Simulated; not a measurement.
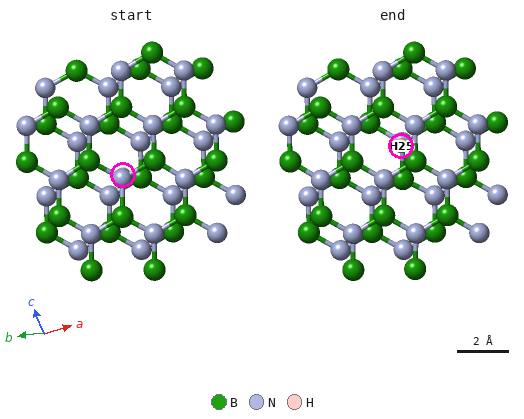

The two relaxed end points of a path for a defect cell of composition B$_{12}$HN$_{12}$ (cell charge +1) (25 atoms in the cell). The picture is a ball-and-stick view of the atoms within 4.9 Å of the middle of the path, seen from a free direction. The moving atom is ringed, with any periodic copies. Bonds to atoms that aren't drawn are left out.

Theory: DFT PBE+D3(BJ), scalar-relativistic, plane waves, PAW.

Run with plane-wave cutoff 420 eV; k-point mesh 2 × 2 × 2; Gaussian smearing 0.02 eV; 5 movable images; climbing image.

Start:
```
CELL_PARAMETERS angstrom
-3.76153 -3.33948 -4.33766
3.76153 -3.33948 4.33766
-3.76153 3.33948 4.33766
ATOMIC_POSITIONS crystal
B 0.16710 0.74930 0.91726
B 0.01267 0.00247 0.00329
B 0.34075 0.50609 0.83213
B 0.83967 0.26335 0.09047
B 0.66595 0.50002 0.16789
B 0.16846 0.25137 0.41693
B 0.49890 0.74936 0.24901
B 0.32874 0.99454 0.33261
B 0.99892 0.50001 0.50088
B 0.83376 0.74997 0.58301
B 0.66610 0.00258 0.65661
B 0.50127 0.25140 0.74971
N 0.16441 0.08042 0.24973
N 0.99971 0.33334 0.33392
N 0.33047 0.83012 0.16646
N 0.83226 0.58254 0.41708
N 0.66624 0.83290 0.49933
N 0.16835 0.58392 0.75042
N 0.49754 0.08047 0.58281
N 0.33841 0.33731 0.66570
N 0.00029 0.83282 0.83347
N 0.87739 0.12745 0.91687
N 0.66621 0.33333 0.00043
N 0.50032 0.58394 0.08237
H 0.03445 0.28491 0.91744
```

End:
```
B N H
1.0
    -3.76153   -3.33948   -4.33766
     3.76153   -3.33948    4.33766
    -3.76153    3.33948    4.33766
B N H
12 12 1
Direct
  0.16487 0.74846 0.91625
  0.99259 0.99139 0.99867
  0.32066 0.49062 0.82314
  0.83443 0.25011 0.08379
  0.66724 0.49051 0.16982
  0.16624 0.25016 0.41553
  0.49366 0.75080 0.25701
  0.33441 0.00195 0.33442
  0.00460 0.50388 0.49914
  0.83206 0.74844 0.58346
  0.66738 0.00193 0.66740
  0.49957 0.24925 0.74954
  0.16498 0.08207 0.24890
  0.00287 0.33599 0.33299
  0.33362 0.83421 0.16697
  0.83579 0.58527 0.41625
  0.66713 0.83422 0.50046
  0.16892 0.58532 0.74934
  0.50107 0.08482 0.58361
  0.33305 0.33318 0.66587
  0.99492 0.82728 0.83223
  0.83301 0.08205 0.91696
  0.66710 0.33310 0.00000
  0.45594 0.53948 0.08339
  0.29888 0.38299 0.08379
```

Question: What barrier does the band find between them, and by what path?

Answer: The two ends have the same energy, and the highest point, image 3, lies 0.69 eV above the start. The H atom travels furthest, 1.41 Å from end to end, along [3 1 2], on a straight line. At the highest image its nearest neighbour (N) is 1.40 Å away, against 1.05 Å at the start, and the surrounding atoms stand up to 0.25 Å off the mean of their end positions. Breaking: H–N (1.05 → 2.36 Å). Forming: H–N (2.36 → 1.05 Å). The band is converged.

Energies of the converged images:

```tsv
image	path (Å)	E (eV)
0	0.00	0.000
1	0.31	0.065
2	0.62	0.307
3	0.93	0.687
4	1.25	0.307
5	1.56	0.065
6	1.87	0.000
```

The geometry at the top of the path:

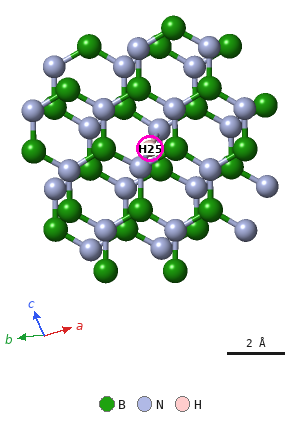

Limits of the set-up: the periodic images lie only 6.6 Å apart, so the values are limited by the cell's size; the cell is charged, on a uniform background, and energies carry no finite-size correction.

The PBE+D3(BJ) path search behind this (25 atoms in its input) took 1.7 min (wall time) on 4 threads of Arm Neoverse V1, with a peak memory of 1 GiB. Command: `dft run input.yaml --threads 4 --pin off --max-ram 10240MiB --backend cpu --events-out ev --progress --plain --runs-dir out`. The host was shared, and the program was a development build.
